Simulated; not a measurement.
**Rh: a changed input and its effect**

System: Rh (Fm-3m, 1 atom in the cell).
Method of run 1: DFT PBEsol, scalar-relativistic, plane waves, PAW, no spin polarisation.

The structure derives from an entry of the Crystallography Open Database. Text and figures count atoms from 1; the logs count them from 0 in places.

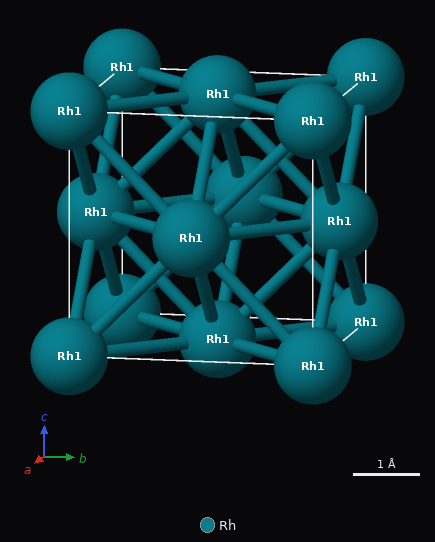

The input geometry (ball-and-stick view of the cell 4 times as large as that of the calculation, set on its symmetry axes, seen slightly off an axis; atoms are numbered from 1 in the order of the input).

Input, run 1:
```yaml
crystal:
  lattice:
    - [2.6728587958, 0.0, 0.0]
    - [-1.3364293979, 2.3147636179, 0.0]
    - [1.3364293979, 0.7715878726, 2.1823800681]
  atoms:
    - { symbol: Rh, position: [0.0, 0.0, 0.0] }
basis:
  ecutwfc: 420
kpoints:
  mp_grid: { grid: [15, 15, 16] }
hamiltonian:
  xc: pbesol
scf:
  occupations: { method: gaussian, width: 0.1 }
output:
  forces: true
  stress: true
  eigenvalues: true
```

Command:
```bash
dft run input.yaml --threads 2 --pin off --max-ram 6144MiB --backend cpu --events-out ev --progress --plain --runs-dir out
```

Hardware: 2 threads of an Arm (aarch64) CPU, shared host.

Output, shortened to warnings, some set-up lines, iterations and results (run 1):
```
Warning: crystal.symmetry: narrowed to the stabiliser of the k-point mesh — unitary ops 48 → 4; excluded 44 operations that carry a point of the 15×15×16 mesh (shift [0, 0, 0]) off the mesh (the run samples exactly the mesh kpoints.mp_grid names, as under crystal.symmetry.detect: false, and its converged state has the mesh's symmetry, not the crystal's; ε∞, the Born charges and the force …
Basis set: ecut = 420 eV, 259 PW (Γ), exchange–correlation on 36×36×36 points (8 copies of the dense FFT grid, shifted against one another)
Symmetry: 4 space group operations
k-points: 968 of 3600
Initial density: superposition of atomic densities (neutral atoms: chi_scale 0, normalization atom), corrected by the library's trained network
[...]
SCF iter   1: F=—  HF=-6338.752595 eV  |F-HF|=—  |Δ(HF+E_count)|=         —  Δρ=9.98e-3  dr2=1.08e-2  ethr=1.77e-3  ⟨swp⟩=4.9  Hψ=69402  notcnv=0
SCF iter   2: F=—  HF=-6338.749568 eV  |F-HF|=—  |Δ(HF+E_count)|=   3.03e-3  Δρ=3.80e-3  dr2=1.10e-3  ethr=6.34e-5  ⟨swp⟩=2.7  Hψ=28066  notcnv=0  defer=53
SCF iter   3: F=—  HF=-6338.749248 eV  |F-HF|=—  |Δ(HF+E_count)|=   3.20e-4  Δρ=1.45e-3  dr2=5.11e-5  ethr=6.48e-6  ⟨swp⟩=2.4  Hψ=18183  notcnv=0  defer=53
SCF iter   4: F=—  HF=-6338.749242 eV  |F-HF|=—  |Δ(HF+E_count)|=   6.27e-6  Δρ=1.04e-4  dr2=4.79e-7  ethr=3.01e-7  ⟨swp⟩=2.0  Hψ=20599  notcnv=0  defer=53
SCF iter   5: F=-6338.749242 eV  HF=-6338.749242 eV  |F-HF|=6.81e-9  |Δ(HF+E_count)|=   8.20e-8  Δρ=3.39e-5  dr2=3.22e-8  ethr=2.82e-9  ⟨swp⟩=1.3  Hψ=13276  notcnv=0  defer=53
SCF iter   6: F=-6338.749242 eV  HF=-6338.749242 eV  |F-HF|=1.42e-9  |Δ(HF+E_count)|=   1.07e-8  Δρ=9.18e-6  dr2=2.78e-9  ethr=1.89e-10  ⟨swp⟩=2.9  Hψ=46180  notcnv=0
SCF 1 converged in 6 iterations: F = -6338.749242 eV  dr2 = 2.78e-9
SCF converged after 6 iterations
Free energy (F): -6338.749242 eV
Harris-Foulkes:  -6338.749242 eV  (|F-HF|=1.42e-9)
Internal energy: -6338.742422 eV  (E = F + TS)
E sigma→0 (E₀):  -6338.745832 eV
Entropy (-TS):   -0.006820 eV (-6.820 meV/atom)
Fermi energy:    22.776487 eV
--- Per-component energies (eV) ---
  E_band       = -79.893410
  E_kinetic    = 573.699939
  E_local      = -1541.065643  (includes V_loc(G=0)·N_el)
  E_nonlocal   = 356.243006
  E_hartree    = 540.541533
  E_xc         = -220.851990
  E_vxc        = -278.286296  (∫ρ·V_xc dr)
  E_paw        = -3523.786428  (= ΣΔE_a)
  E_vpaw       = -271.569517  (= ΣTr[D̂ρ^β])
  E_aug_tail   = 0.000801  (compensation charges beyond the density's cutoff)
  E_ewald      = -2523.799839
  E_core_change = 0.276200  (= ΣΔE_core)
  E_smearing   = -0.006820  (= −TS)
  E_closure    = -0.000000  (closes the sum)
  Σ components = -6338.749242   (vs F -6338.749242, Δ=0.00e0)
--- Forces (eV/Å), atoms counted from 1 ---
  atom   1  Rh     0.00000000     0.00000000     0.00000000
  max |Σ_I F_I| component: 1.23e-32 eV/Å
--- Stress (GPa, compression-positive) ---
       -0.028667       0.089251       0.024234
        0.089251      -0.131725       0.013992
        0.024233       0.013991       0.153824
  P = ⅓ Tr σ = -0.0022 GPa (-0.022 kbar)
```

The input of run 2 differs as follows (lines with − go, lines with + come):
```diff
-  mp_grid: { grid: [15, 15, 16] }
+  mp_grid: { grid: [10, 10, 11] }
+  initial_density: { chi_scale: 0.0 }
```

How does run 2 compare with run 1?

The free energy of run 2 is 7.4 meV per atom lower, which comes mainly from the change of mesh; a solver setting shouldn't move a converged energy. The number of SCF iterations is the same. The irreducible k-points go from 968 to 306.

Output, shortened to warnings, some set-up lines, iterations and results (run 2):
```
Warning: crystal.symmetry: narrowed to the stabiliser of the k-point mesh — unitary ops 48 → 4; excluded 44 operations that carry a point of the 10×10×11 mesh (shift [0, 0, 0]) off the mesh (the run samples exactly the mesh kpoints.mp_grid names, as under crystal.symmetry.detect: false, and its converged state has the mesh's symmetry, not the crystal's; ε∞, the Born charges and the force …
Basis set: ecut = 420 eV, 259 PW (Γ), exchange–correlation on 36×36×36 points (8 copies of the dense FFT grid, shifted against one another)
Symmetry: 4 space group operations
k-points: 306 of 1100
Initial density: superposition of atomic densities (chi_scale 0, normalization cell)
[...]
SCF iter   1: F=—  HF=-6339.363463 eV  |F-HF|=—  |Δ(HF+E_count)|=         —  Δρ=1.28e-1  dr2=1.99e0  ethr=3.10e-3  ⟨swp⟩=4.8  Hψ=21302  notcnv=0
SCF iter   2: F=—  HF=-6338.813737 eV  |F-HF|=—  |Δ(HF+E_count)|=   5.50e-1  Δρ=4.78e-2  dr2=1.67e-1  ethr=3.10e-3  ⟨swp⟩=2.2  Hψ=10062  notcnv=0  defer=106
SCF iter   3: F=—  HF=-6338.759310 eV  |F-HF|=—  |Δ(HF+E_count)|=   5.44e-2  Δρ=1.59e-2  dr2=8.72e-3  ethr=9.83e-4  ⟨swp⟩=2.6  Hψ=7702  notcnv=0  defer=106
SCF iter   4: F=—  HF=-6338.756653 eV  |F-HF|=—  |Δ(HF+E_count)|=   2.66e-3  Δρ=8.01e-4  dr2=2.02e-5  ethr=5.13e-5  ⟨swp⟩=1.6  Hψ=4712  notcnv=0  defer=106
SCF iter   5: F=—  HF=-6338.756667 eV  |F-HF|=—  |Δ(HF+E_count)|=   1.38e-5  Δρ=1.78e-4  dr2=6.91e-7  ethr=1.19e-7  ⟨swp⟩=2.6  Hψ=6438  notcnv=0  defer=106
SCF iter   6: F=-6338.756667 eV  HF=-6338.756667 eV  |F-HF|=3.31e-8  |Δ(HF+E_count)|=   1.76e-7  Δρ=3.62e-5  dr2=6.73e-8  ethr=5.88e-10  ⟨swp⟩=6.6  Hψ=19385  notcnv=0
SCF 1 converged in 6 iterations: F = -6338.756667 eV  dr2 = 6.73e-8
SCF converged after 6 iterations
Free energy (F): -6338.756667 eV
Harris-Foulkes:  -6338.756667 eV  (|F-HF|=3.31e-8)
Internal energy: -6338.751484 eV  (E = F + TS)
E sigma→0 (E₀):  -6338.754075 eV
Entropy (-TS):   -0.005183 eV (-5.183 meV/atom)
Fermi energy:    22.793163 eV
--- Per-component energies (eV) ---
  E_band       = -79.783702
  E_kinetic    = 573.753031
  E_local      = -1541.290743  (includes V_loc(G=0)·N_el)
  E_nonlocal   = 356.294917
  E_hartree    = 540.685300
  E_xc         = -220.854843
  E_vxc        = -278.290083  (∫ρ·V_xc dr)
  E_paw        = -3523.816308  (= ΣΔE_a)
  E_vpaw       = -271.614710  (= ΣTr[D̂ρ^β])
  E_aug_tail   = 0.000802  (compensation charges beyond the density's cutoff)
  E_ewald      = -2523.799839
  E_core_change = 0.276200  (= ΣΔE_core)
  E_smearing   = -0.005183  (= −TS)
  E_closure    = -0.000000  (closes the sum)
  Σ components = -6338.756667   (vs F -6338.756667, Δ=0.00e0)
--- Forces (eV/Å), atoms counted from 1 ---
  atom   1  Rh     0.00000000     0.00000000     0.00000000
  max |Σ_I F_I| component: 6.16e-33 eV/Å
--- Stress (GPa, compression-positive) ---
       -0.273125       0.232603       0.296707
        0.232603      -0.541713       0.171304
        0.296703       0.171302       0.585912
  P = ⅓ Tr σ = -0.0763 GPa (-0.763 kbar)
```

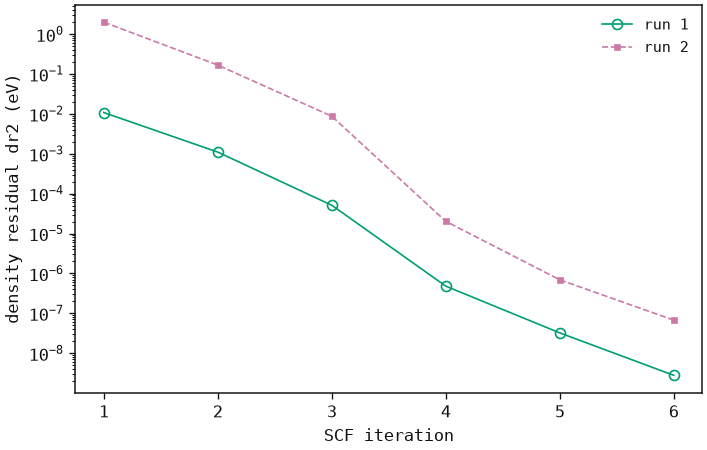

Convergence of the two runs: density residual dr2 against the SCF iteration. Run 1 takes 6 iterations in all, and run 2 takes 6.

The two runs side by side:

```csv
quantity,run 1,run 2
outcome,converged,converged
free energy per atom (eV),−6338.7492,−6338.7567
"energy per atom, smearing taken to zero (eV)",−6338.7458,−6338.7541
gap on the mesh (eV),0.00,0.00
pressure (GPa),0.00,−0.08
largest force (eV/Å),0.000,0.000
SCF iterations,6,6
irreducible k-points,968,306
plane waves at Γ,259,259
wall time (shared host),5.2 s,1.8 s
```

For both runs: Warnings: the k-point mesh lowers the symmetry that the run can use. For run 2: These settings are looser than, or depart from, a standard set-up, so the numbers are not reference values for this system.
